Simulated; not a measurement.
**CdSnAs2: densities and their changes**

Space group P-4m2; the calculation finds a residual pressure of about −4 GPa at this fixed cell. No gap opens at this level; semilocal functionals can close small gaps. The cell comes from a database of computed structures, not from a measurement.

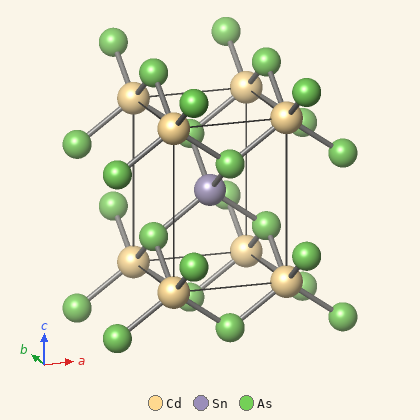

The conventional cell.

```yaml
crystal:
  lattice:
    - [4.35854, 0.00000, 0.00000]
    - [0.00000, 4.35854, 0.00000]
    - [0.00000, 0.00000, 6.19246]
  atoms:
    - { symbol: Cd, position: [0.00000, 0.00000, 0.00000] }
    - { symbol: Sn, position: [0.50000, 0.50000, 0.50000] }
    - { symbol: As, position: [0.00000, 0.50000, 0.24822] }
    - { symbol: As, position: [0.50000, 0.00000, 0.75178] }
```

Level of theory: DFT LDA, scalar-relativistic, plane waves, PAW.

Core electrons are frozen (PAW), so the maps are meaningful between the atoms, not at the nuclei.

Part 1: Bonding charge

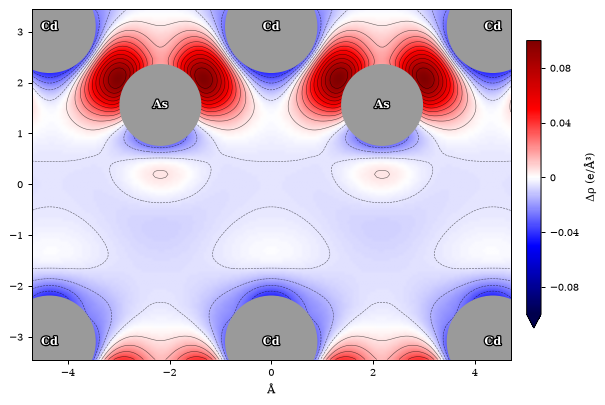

Deformation density (self-consistent density less superposed neutral spherical atoms): a map on the (010) plane of the conventional cell, with grey discs over the atomic cores. Cores are masked to 0.9 Å (Cd), 0.9 Å (Sn) and 0.8 Å (As).

Q: Where does charge go when the atoms form this crystal?

A: As–Cd (2.67 Å): Δρ is +0.07 e/Å³ at the midpoint.
As–Sn (2.68 Å): Δρ is +0.1 e/Å³ at the midpoint, where it peaks: a build-up of bond charge (this contact isn't in the plane drawn).
Over the whole cell, outside the masked cores, the largest gain, 0.1 e/Å³, lies 1.0 Å from an arsenic nucleus and 1.7 Å from a cadmium one, and the largest loss lies at the edge of the masked core of Cd.
In all about 0.20 e an atom is rearranged against the free atoms.
Bader charges: Cd +0.38, Sn +0.67 and As −0.53 e.

Part 2: States by energy

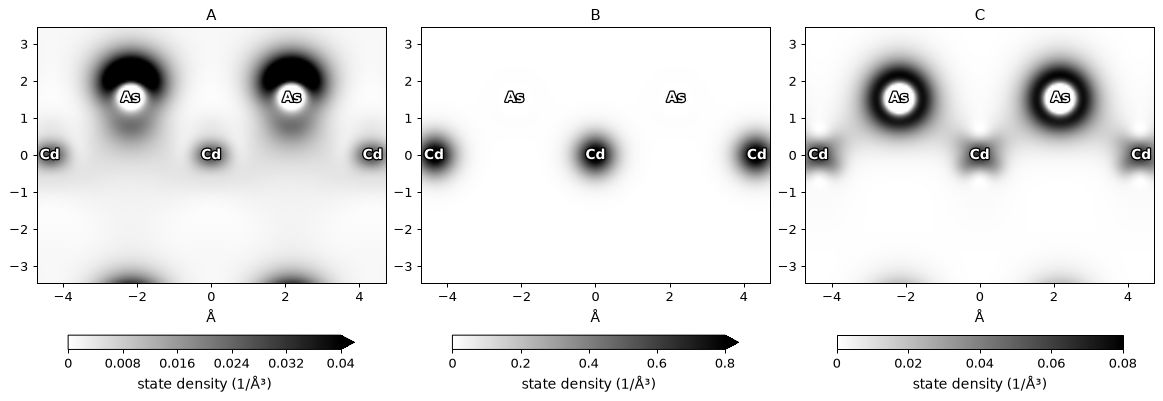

CdSnAs2: densities of the states in three energy windows, on the (100) plane of the conventional cell.

Q: Match the panels to the energy ranges (zero at the Fermi level): −12.0 to −10.5 eV, −8.4 to −5.6 eV and 0.0 to +1.2 eV.

A: Panel A: 0.0 to +1.2 eV, the empty states just over the Fermi level, mainly As 4p (50 %), Sn 5p (20 %) and Sn 5s (20 %).
Panel B: −8.4 to −5.6 eV, the lower third of the occupied valence band, mainly Cd 4d (80 %) and Sn 5s (10 %).
Panel C: −12.0 to −10.5 eV, a separate group of bands, mainly As 4s (70 %), Sn 5p (10 %) and Sn 5s (10 %).
The characters are Löwdin shares on a minimal set of atomic orbitals.

Part 3: Holes and electrons

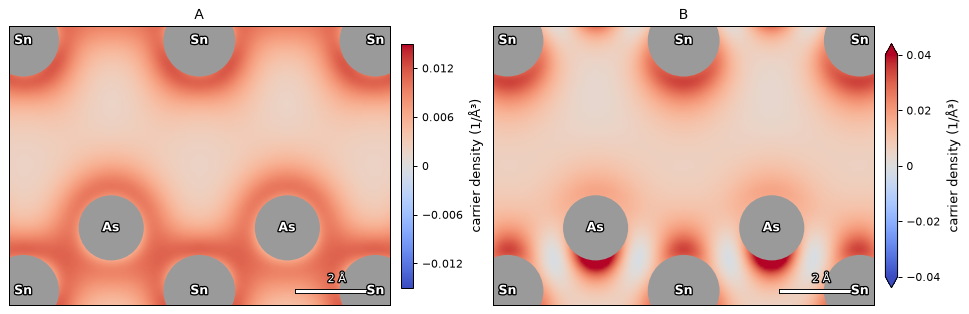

CdSnAs2, doped once with holes and once with electrons (0.25 e in the calculation's cell of 4 atoms, uniform background, atoms fixed). Each panel shows the carrier's density (positive where it sits) on the (100) plane of the conventional cell; grey discs cover the cores. Cores are masked to 0.9 Å (Cd), 0.9 Å (Sn) and 0.8 Å (As). This is very heavy doping.

Q: Tell the hole from the electron.

A: A is the hole: outside the cores it is densest 0.9 Å from an arsenic nucleus; it divides as As about 65 %, Sn about 20 % and Cd about 20 %. B is the electron: outside the cores it is densest at the edge of the masked core of As; it divides as As about 55 %, Sn about 25 % and Cd about 15 %. Shares are sums over atomic cells sized by the Bader volumes, which fill 20 % (Cd), 25 % (Sn) and 55 % (As) of the cell, so only an excess over these marks a preference; they are shares of the net change, screening included, and the band-edge orbitals themselves can be more concentrated.

Time and hardware: 4 timed runs behind this (inputs of 4 atoms) took 22 to 68 s of wall time each, on one thread of Arm Neoverse V1. Launch command: `dft run input.yaml --threads 1 --pin off --max-ram 2560MiB --backend cpu --events-out ev --progress --plain --runs-dir out`. The hosts were shared with other jobs. The program was a development build.
